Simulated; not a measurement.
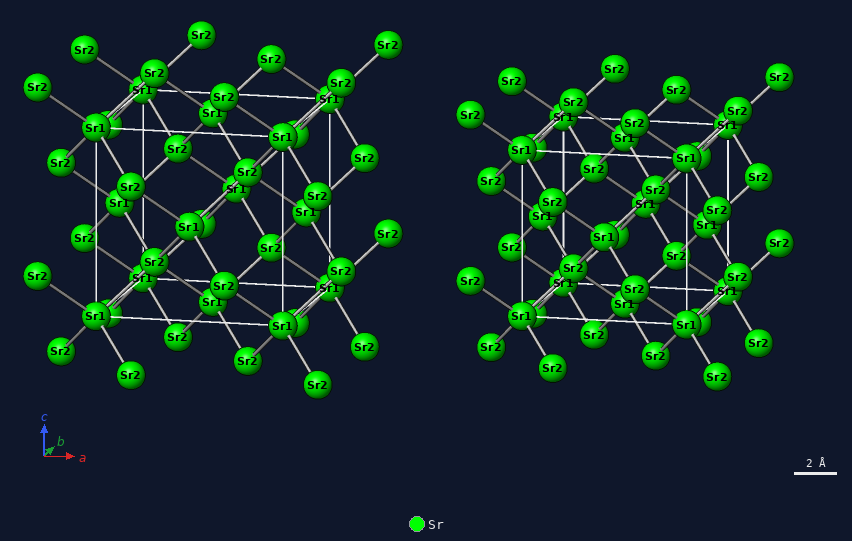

Two geometries of crystalline Sr (a generated structure, set up in Fd-3m), drawn at one scale. One is the start of a relaxation, the other its converged end. Style: ball-and-stick. Shown: the conventional cell (4 times the calculation's cell), slightly off an axis. Lengths and directions refer to the drawn axes.

Level of theory: DFT PBEsol, scalar-relativistic, plane waves, PAW. Set-up: plane-wave cutoff 420 eV; k-point mesh 10 × 10 × 10; occupations gaussian; smearing width 0.1 eV; no spin polarisation; cell and atoms relaxed; force threshold 0.01 eV/Å; at most 60 steps.

Question: Which geometry has the lower energy?

Answer: The left one is the relaxed one. Case: Sn → Sr on all its sites, cell and atoms relaxed. No atom moves by more than 0.005 Å relative to the cell. Cell: a = b = c 8.273 → 9.394 Å (+13.5 %). Volume +46.4 %. Among the contacts that change: Sr1–Sr2 3.583 → 4.068 Å. The space group stays Fd-3m (No. 227). Over 4 accepted moves (5 points after the start) the energy falls by 124 meV per atom. All forces vanish by symmetry, so only the cell relaxes. The pressure goes from 1.27 to 0.01 GPa. At 1 point the geometry stayed and the basis and grid were re-selected for the new cell (energy shift of 0.6 meV per atom at most each time). Cost: 67 s on 1 thread of Arm Neoverse N1, with other jobs on the host, peak memory 0.45 GiB.
